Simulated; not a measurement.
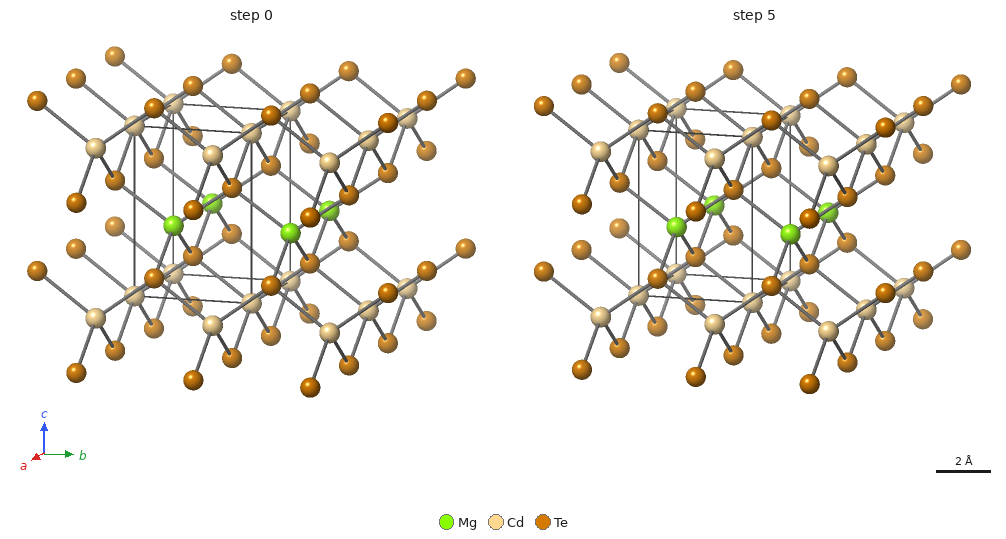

The structure of a crystal of MgCdTe$_{2}$ (built on the database structure type) before (left) and after (right) a relaxation, at one scale.

Style: ball-and-stick. Shown: the cell of the calculation, repeated 2 × 2 × 1 with one cell outlined, slightly off an axis.

These are results of DFT, LDA, plane waves, PAW, not measurements. (plane-wave cutoff 420 eV; k-point mesh 6 × 6 × 4; occupations fermi dirac; smearing width 0.02 eV; no spin polarisation; cell and atoms relaxed; force threshold 0.005 eV/Å)

Q: What changed between the two?

A: The energy falls by 0.111 eV per cell of the calculation in 4 accepted moves (5 points after the start). The largest force component goes from 0.18 to under 0.0001 eV/Å. Pressure: −2.89 GPa at the start and 0.00 GPa at the end. At 1 point the geometry stayed and the basis and grid were re-selected for the new cell (energy shift of 1.5 meV per cell of the calculation at most each time). The largest moves relative to the cell, 0.018 Å, are those of Te atoms. Mg and Cd stay in place. The volume changes by −7.8 %, with a = b 4.649 → 4.527 Å (−2.6 %), c 6.538 → 6.359 Å (−2.7 %). Some distances before and after: Cd–Te 2.865 → 2.778 Å, Mg–Te 2.819 → 2.755 Å. The space group stays P-4m2 (No. 115). The run took 15 s on 2 threads of Intel(R) Xeon(R) 6975P-C (Granite Rapids), on a shared host, peak memory 0.49 GiB.
